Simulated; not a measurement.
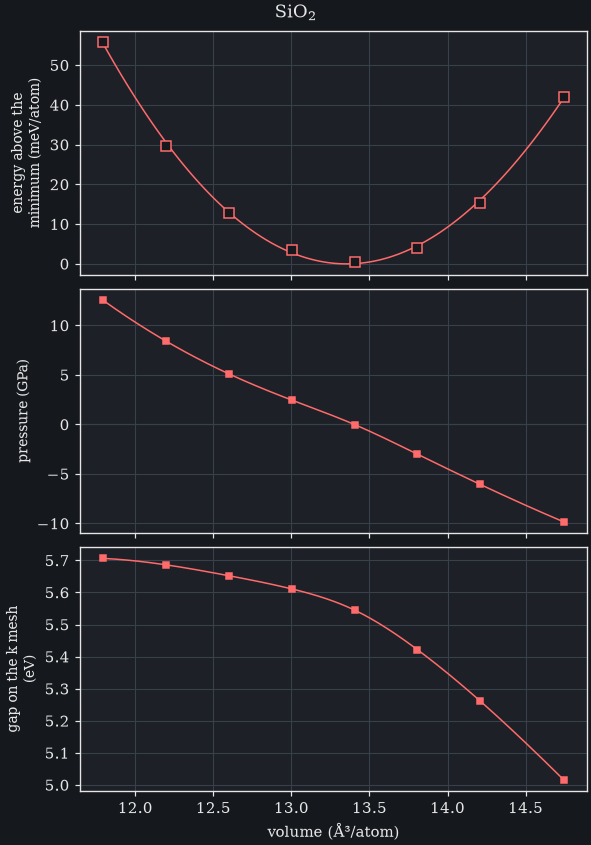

Caption: Energy above the minimum, pressure and gap on the k mesh against volume for SiO₂, space group Pccn (No. 56).

A third-order Birch–Murnaghan fit gives V0 = 13.35 Å³/atom, B0 = 96.4 GPa. The energy above the minimum is 55.7 meV/atom at volume 11.795 Å³/atom and 42.1 meV/atom at 14.744 Å³/atom; the lowest computed point is at volume 13.404 Å³/atom (0.5 meV/atom), in a single well. The pressure falls from 12.52 GPa at volume 11.795 Å³/atom to −9.84 GPa at 14.744 Å³/atom, and changes sign near 13.40 Å³/atom. The gap on the k mesh stays open and runs from 5.706 eV at volume 11.795 Å³/atom to 5.016 eV at 14.744 Å³/atom.

Method: third-order Birch-Murnaghan fit to density functional energies at scaled volumes of the given relaxed cell, shape and atoms relaxed at each volume (as far as symmetry leaves them free); energies count from the fitted minimum; plane waves with PAW datasets, Γ-centred k mesh. Level: LDA, no spin polarisation.

wave cutoff 420 eV; k mesh 6×4×4; occupations Gaussian; smearing width 0.02 eV.

Starting cell:
```xyz
24
Lattice="4.6865 0.0000 0.0000 0.0000 8.0588 0.0000 0.0000 0.0000 8.5176" Properties=species:S:1:pos:R:3 pbc="T T T"
Si    0.6695    0.5071    1.3571
Si    0.6695    3.5223    5.6159
Si    3.0128    4.5364    7.1605
Si    1.6737    3.5223    1.3571
Si    4.0170    4.5364    2.9017
Si    4.0170    7.5517    7.1605
Si    3.0128    7.5517    2.9017
Si    1.6737    0.5071    5.6159
O     2.7656    0.4472    6.8050
O     2.7656    3.5822    2.5462
O     1.9209    4.4766    5.9715
O     1.1716    2.0147    5.4474
O     0.4224    4.4766    1.7127
O     1.9209    7.6115    1.7127
O     4.2642    0.4472    2.5462
O     0.0000    4.0294    4.2588
O     3.5149    6.0441    3.0702
O     3.5149    6.0441    7.3291
O     4.2642    3.5822    6.8050
O     2.3433    4.0294    0.0000
O     1.1716    2.0147    1.1886
O     0.4224    7.6115    5.9715
O     0.0000    0.0000    0.0000
O     2.3433    0.0000    4.2588
```

Keep in mind: poor fit; pressure derivative unusual.

Wall-clock times with 24 atoms in the input, where recorded: LDA fixed-volume relaxation (7 runs), 2.6 to 3.8 min each; LDA cell relaxation, 3.1 min. They ran on 4 threads of virtual AMD Turin (Zen 5). Launch command: `dft run input.yaml --threads 4 --pin off --max-ram 10240MiB --backend cpu --events-out ev --progress --plain --runs-dir out`. Each time covers all that its run computed. The hosts were shared with other jobs. The program was a development build.
